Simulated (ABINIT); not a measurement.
# Oneshot calculation, with input and output: SnS (part 1 of 2)

The run: oneshot calculation of SnS (4 atoms in the cell). Method and program: Kohn-Sham DFT of a periodic cell, PBE, PseudoDojo NC SR PBE v0.4.1 standard (ABINIT 10.8.3).

The structure derives from an entry of the Crystallography Open Database. The run did not end well.

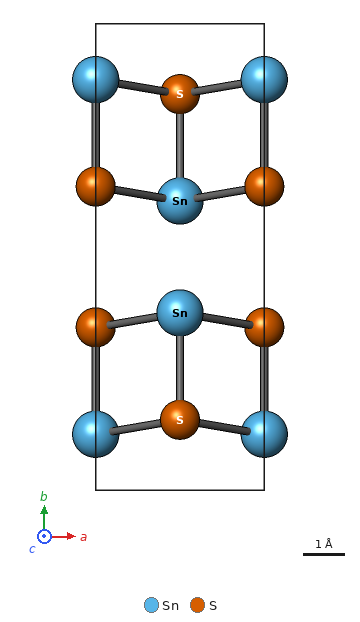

*The input geometry (ball-and-stick view of the cell 2 times as large as that of the calculation, set on its symmetry axes, along the c axis).*

## Input
```
# Datasets
ndtset 3

# Pseudopotentials
pp_dirpath "./"
pseudos "Sn.upf, S.upf"

# Structure
acell 3*1.0 Angstrom
rprim
     2.0740000000    -5.7400000000     0.0000000000
     2.0740000000     5.7400000000     0.0000000000
     0.0000000000     0.0000000000     4.1770000000
ntypat 2
znucl 50 16
natom 4
typat 1 1 2 2
chkprim 0
chksymtnons 0
tolsym 1.0e-6
xred
   0.1200000000   0.8800000000            3/4
   0.8800000000   0.1200000000            1/4
   0.3490000000   0.6510000000            3/4
   0.6510000000   0.3490000000            1/4

# Plane-wave basis
ecut 979.609905 eV

# k points
kptopt 1
ngkpt 4 4 4
nshiftk 1
shiftk 0.0 0.0 0.0
istwfk *1

# Exchange and correlation
ixc 11

# Bands and occupations
occopt 1

# SCF cycle
nstep 80
diemac 6.0

# Output
iomode 3
prteig 0
prtebands 0

# Dataset 1: ground state
nband1 20
tolvrs1 1.0e-12
prtden1 1
prtwf1 0

# Dataset 2: empty bands at fixed density
iscf2 -2
getden2 1
nband2 32
nbdbuf2 4
tolwfr2 1.0e-12
nstep2 120
prtden2 0

# Dataset 3: self-energy
optdriver3 4
getwfk3 2
nband3 28
ecutsigx3 36.0
ecutwfn3 36.0
symsigma3 1
gwcalctyp3 15
ixc_sigma3 42
getden3 1
fftgw3 01
gw_qprange3 -24
```

Machine: 1 thread of AMD EPYC 7571, 12 GiB of memory available, shared host.

Run as:
```bash
abinit run.abi > log 2>&1
```

## What the program printed
```
.Version 10.8.3 of ABINIT
 DATASET    1 : space group Cm c m (# 63); Bravais oC (1-face-center ortho.)
================================================================================
 Values of the parameters that define the memory need for DATASET  1.
     intxc =       0    ionmov =       0      iscf =       7    lmnmax =       6
     lnmax =       6     mgfft =      64  mpssoang =       3    mqgrid =    3001
     natom =       4  nloc_mem =       1    nspden =       1   nspinor =       1
    nsppol =       1      nsym =       8    n1xccc =    2501    ntypat =       2
    occopt =       1   xclevel =       2
       mpw =        6959          nfft =      184320          nkpt =          21
================================================================================
================================================================================

 DATASET    2 : space group Cm c m (# 63); Bravais oC (1-face-center ortho.)
================================================================================
 Values of the parameters that define the memory need for DATASET  2.
     intxc =       0    ionmov =       0      iscf =      -2    lmnmax =       6
     lnmax =       6     mgfft =      64  mpssoang =       3    mqgrid =    3001
     natom =       4  nloc_mem =       1    nspden =       1   nspinor =       1
    nsppol =       1      nsym =       8    n1xccc =    2501    ntypat =       2
    occopt =       1   xclevel =       2
       mpw =        6959          nfft =      184320          nkpt =          21
================================================================================
================================================================================

 DATASET    3 : space group Cm c m (# 63); Bravais oC (1-face-center ortho.)
================================================================================
 Values of the parameters that define the memory need for DATASET  3.
     intxc =       0    ionmov =       0      iscf =       7    lmnmax =       6
     lnmax =       6     mgfft =      64  mpssoang =       3    mqgrid =    3001
     natom =       4  nloc_mem =       1    nspden =       1   nspinor =       1
    nsppol =       1      nsym =       8    n1xccc =    2501    ntypat =       2
    occopt =       1   xclevel =       2
       mpw =        6959          nfft =      184320          nkpt =          21
================================================================================
================================================================================

--------------------------------------------------------------------------------
------------- Echo of variables that govern the present computation ------------
--------------------------------------------------------------------------------
 -outvars: echo values of preprocessed input variables --------
            acell      1.8897261259E+00  1.8897261259E+00  1.8897261259E+00 Bohr
              amu      1.18710000E+02  3.20660000E+01
          chkprim           0
      chksymtnons           0
           diemac      6.00000000E+00
             ecut1     3.60000000E+01 Hartree
             ecut2     3.60000000E+01 Hartree
             ecut3     3.60000000E+01 Hartree
         ecutsigx1     0.00000000E+00 Hartree
         ecutsigx2     0.00000000E+00 Hartree
         ecutsigx3     3.60000000E+01 Hartree
          ecutwfn1     0.00000000E+00 Hartree
          ecutwfn2     0.00000000E+00 Hartree
          ecutwfn3     3.60000000E+01 Hartree
            fftgw1         21
            fftgw2         21
            fftgw3          1
           getden1          0
           getden2          1
           getden3          1
           getwfk1          0
           getwfk2          0
           getwfk3          2
        gwcalctyp1          0
        gwcalctyp2          0
        gwcalctyp3         15
       gw_qprange1          0
       gw_qprange2          0
       gw_qprange3        -24
             iscf1          7
             iscf2         -2
             iscf3          7
              ixc          11
        ixc_sigma1          1
        ixc_sigma2          1
        ixc_sigma3         42
           jdtset        1    2    3
                       outvar_i_n : Printing only first  50 k-points.
         kptrlatt        4    0    0      0    4    0      0    0    4
          kptrlen      3.13543359E+01
            natom           4
            nband1         20
            nband2         32
            nband3         28
          nbandhf          20
           nbdbuf1          0
           nbdbuf2          4
           nbdbuf3          0
           ndtset           3
            ngfft          64      64      45
             nkpt          21
           nkpthf          64
          npwsigx1          0
          npwsigx2          0
          npwsigx3       6931
            nstep1         80
            nstep2        120
            nstep3         80
             nsym           8
           ntypat           2
        optdriver1          0
        optdriver2          0
        optdriver3          4
           prtden1          1
           prtden2          0
           prtden3          1
        prtebands           0
           prteig           0
            prtwf1          0
            prtwf2          1
            prtwf3          1
            rprim      2.0740000000E+00 -5.7400000000E+00  0.0000000000E+00
                       2.0740000000E+00  5.7400000000E+00  0.0000000000E+00
                       0.0000000000E+00  0.0000000000E+00  4.1770000000E+00
          spgroup          63
           tolsym      1.00000000E-06
           tolvrs1     1.00000000E-12
           tolvrs2     0.00000000E+00
           tolvrs3     0.00000000E+00
           tolwfr1     0.00000000E+00
           tolwfr2     1.00000000E-12
           tolwfr3     0.00000000E+00
            typat      1  1  2  2
          usefock1          0
          usefock2          0
          usefock3          1
           xangst      2.0740000000E+00  4.3624000000E+00  3.1327500000E+00
                       2.0740000000E+00 -4.3624000000E+00  1.0442500000E+00
                       2.0740000000E+00  1.7334800000E+00  3.1327500000E+00
                       2.0740000000E+00 -1.7334800000E+00  1.0442500000E+00
            xcart      3.9192919851E+00  8.2437412517E+00  5.9200395209E+00
                       3.9192919851E+00 -8.2437412517E+00  1.9733465070E+00
                       3.9192919851E+00  3.2758024447E+00  5.9200395209E+00
                       3.9192919851E+00 -3.2758024447E+00  1.9733465070E+00
             xred      1.2000000000E-01  8.8000000000E-01  7.5000000000E-01
                       8.8000000000E-01  1.2000000000E-01  2.5000000000E-01
                       3.4900000000E-01  6.5100000000E-01  7.5000000000E-01
                       6.5100000000E-01  3.4900000000E-01  2.5000000000E-01
            znucl       50.00000   16.00000

================================================================================

 chkinp: Checking input parameters for consistency, jdtset=   1.

 chkinp: Checking input parameters for consistency, jdtset=   2.

 chkinp: Checking input parameters for consistency, jdtset=   3.

================================================================================
== DATASET  1 ==================================================================

--- !DatasetInfo
iteration_state: {dtset: 1, }
dimensions: {natom: 4, nkpt: 21, mband: 20, nsppol: 1, nspinor: 1, nspden: 1, mpw: 6959, }
cutoff_energies: {ecut:  36.0, pawecutdg:  -1.0, }
electrons: {nelect:   4.00000000E+01, charge:   0.00000000E+00, occopt:   1.00000000E+00, tsmear:   1.00000000E-02, }
meta: {optdriver: 0, ionmov: 0, optcell: 0, iscf: 7, paral_kgb: 0, }
...

 Exchange-correlation functional for the present dataset will be:
  GGA: Perdew-Burke-Ernzerhof functional - ixc=11
  J.P.Perdew, K.Burke, M.Ernzerhof, PRL 77, 3865 (1996)

 Real(R)+Recip(G) space primitive vectors, cartesian coordinates (Bohr,Bohr^-1):
 R(1)=  3.9192920-10.8470280  0.0000000  G(1)=  0.1275741 -0.0460956  0.0000000
 R(2)=  3.9192920 10.8470280  0.0000000  G(2)=  0.1275741  0.0460956  0.0000000
 R(3)=  0.0000000  0.0000000  7.8933860  G(3)=  0.0000000  0.0000000  0.1266883
 Unit cell volume ucvol=  6.7113783E+02 bohr^3
 Angles (23,13,12)=  9.00000000E+01  9.00000000E+01  1.40267987E+02 degrees

 getcut: wavevector=  0.0000  0.0000  0.0000  ngfft=  64  64  45
         ecut(hartree)=     36.000   => boxcut(ratio)=   2.05488

--- Pseudopotential description ------------------------------------------------
- pspini: atom type   1  psp file is ./Sn.upf
  50.00000  14.00000  171031                  znucl, zion, pspdat
12 -101130 2 -1 1628                          pspcod,pspxc,lmax,lloc,mmax
     nproj     2     2     2

- pspini: atom type   2  psp file is ./S.upf
  16.00000   6.00000  171031                  znucl, zion, pspdat
12 -101130 2 -1 1146                          pspcod,pspxc,lmax,lloc,mmax
     nproj     2     2     2

   3.33353433E+03                                ecore*ucvol(ha*bohr**3)
--------------------------------------------------------------------------------

================================================================================

--- !BeginCycle
iteration_state: {dtset: 1, }
solver: {iscf: 7, nstep: 80, nline: 4, wfoptalg: 0, }
tolerances: {tolvrs: 1.00E-12, }
...

     iter   Etot(hartree)      deltaE(h)  residm     vres2
 ETOT  1  -177.22274065948    -1.772E+02 6.373E-01 5.496E+02
 ETOT  2  -179.68915907781    -2.466E+00 4.798E-02 3.346E+02
 ETOT  3  -179.74668936274    -5.753E-02 6.134E-03 2.798E+01
 ETOT  4  -179.75071558989    -4.026E-03 2.628E-04 6.121E+00
 ETOT  5  -179.75113516685    -4.196E-04 1.630E-05 6.627E-01
 ETOT  6  -179.75122898975    -9.382E-05 1.590E-06 7.523E-03
 ETOT  7  -179.75123010718    -1.117E-06 1.330E-07 4.083E-04
 ETOT  8  -179.75123015807    -5.088E-08 1.084E-08 1.158E-04
 ETOT  9  -179.75123017863    -2.056E-08 1.121E-09 6.908E-06
 ETOT 10  -179.75123017984    -1.210E-09 9.768E-11 2.914E-08
 ETOT 11  -179.75123017985    -7.930E-12 9.900E-12 4.052E-09
 ETOT 12  -179.75123017985    -4.405E-12 8.273E-13 5.313E-11
 ETOT 13  -179.75123017985     3.411E-13 1.261E-13 1.588E-12
 ETOT 14  -179.75123017985    -1.677E-12 9.703E-15 5.267E-13

 At SCF step   14       vres2   =  5.27E-13 < tolvrs=  1.00E-12 =>converged.

 Cartesian components of stress tensor (hartree/bohr^3)
  sigma(1 1)=  6.59372859E-05  sigma(3 2)=  0.00000000E+00
  sigma(2 2)= -8.83295370E-07  sigma(3 1)=  0.00000000E+00
  sigma(3 3)=  6.47845228E-05  sigma(2 1)=  0.00000000E+00
```
